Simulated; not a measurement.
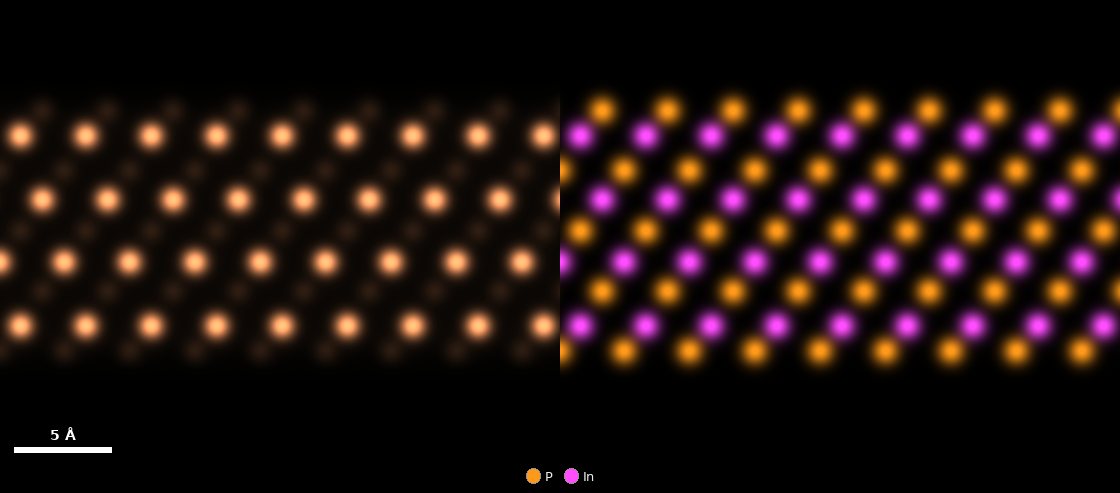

Cross-section of a (111) slab of InP (Fm-3m) with overall composition In4P5, seen along a direction in its plane, the normal pointing up. The image is simulated as a sum over atoms of Z^1.8, blurred by a 1.02 Å probe (no channelling). The probe carries 25 % of its weight in a tail 2.5 times as wide. Structure: coordinates from a relaxation in a fixed cell with the program, DFT PBEsol, scalar-relativistic, plane waves, PAW. The right panel is a simulated map of the elements in the same area (atoms counted along the beam, one colour per element).

Q: How many atomic planes does the slab have, and what do they hold from top to bottom?

A: 9 planes (atoms within 0.35 Å in height count as one plane):

```csv
plane,content,depth below the top plane (Å)
1,P,0.0
2,In,1.3
3,P,3.1
4,In,4.5
5,P,6.1
6,In,7.7
7,P,9.2
8,In,11.0
9,P,12.3
```

Q: How thick is it, and how does it end on either side?

A: The outermost planes are 12.3 Å apart. The upper face ends in P and the lower in P, so the sequence of planes is the same from both sides.

The PBEsol relaxation behind this (9 atoms in its input) took 2.8 min on one thread (processor not recorded). The program was a development build.
